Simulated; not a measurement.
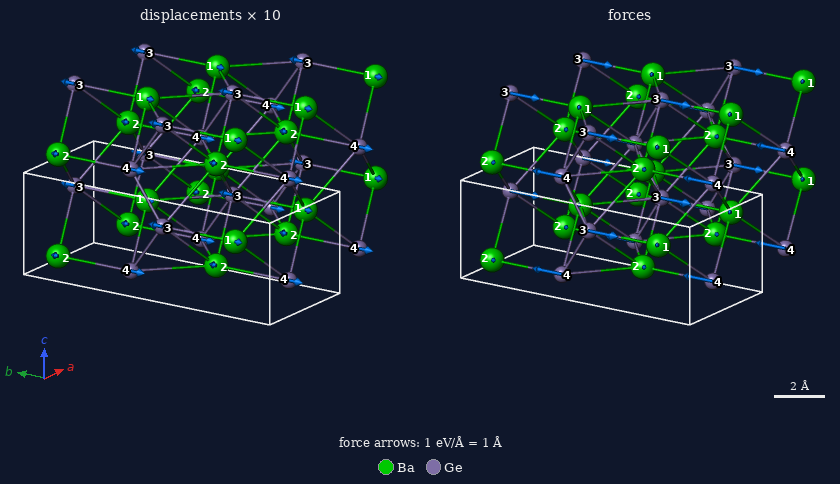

Left: a symmetric starting cell of BaGe, with blue arrows for the displacements applied to it (without the part that the change of the cell carries along). Right: the displaced structure with the computed forces. Besides, the cell is strained by +3.6 % along a, −3.9 % along c, −7.0 % along b (volume −7.4 %). Style: ball-and-stick. Shown: the conventional cell (2 times the calculation's cell), repeated 2 × 1 × 2 with one cell outlined, from a free direction. Lengths and directions refer to the drawn axes.

Theory: DFT PBEsol, scalar-relativistic, plane waves, PAW. (plane-wave cutoff 420 eV; k-point mesh 10 × 10 × 10; occupations gaussian; smearing width 0.1 eV; no spin polarisation)

Q: How do the forces relate to the distortion?

A: Atoms are displaced by up to 0.07 Å (root mean square over those that move 0.06 Å) relative to the cell: Ba2 0.04 Å along +b, Ge4 0.07 Å along −b. No relaxation follows. The starting cell wasn't computed here and needn't be at equilibrium, so the pressure needn't be due to the change alone. Near-neighbour distances before and after: Ge–Ge 2.638 → 2.431 Å, Ba–Ge 3.535 → 3.394 Å, Ba–Ge 3.511 → 3.394 Å, Ba–Ge 3.441 → 3.449 Å. The space group stays Cmcm (No. 63). The pressure is 2.7 GPa (not all of it need come from the change, since the unchanged cell can be under pressure at this level too). The principal stresses (compression positive) are 5.3 GPa along b, 3.8 GPa along c, −1.0 GPa along a. The largest forces, 1.5 eV/Å, act on Ge3 and Ge4; on Ge4 it points along +b. The forces mostly point back along the displacements (cosine −0.94).

The PBEsol single point behind this (4 atoms in its input) took 47 s on one thread (processor not recorded). Command: `dft run input.yaml --threads 1 --pin off --max-ram 1331MiB --backend cpu --events-out ev --progress --plain --runs-dir out`. The program was a development build.
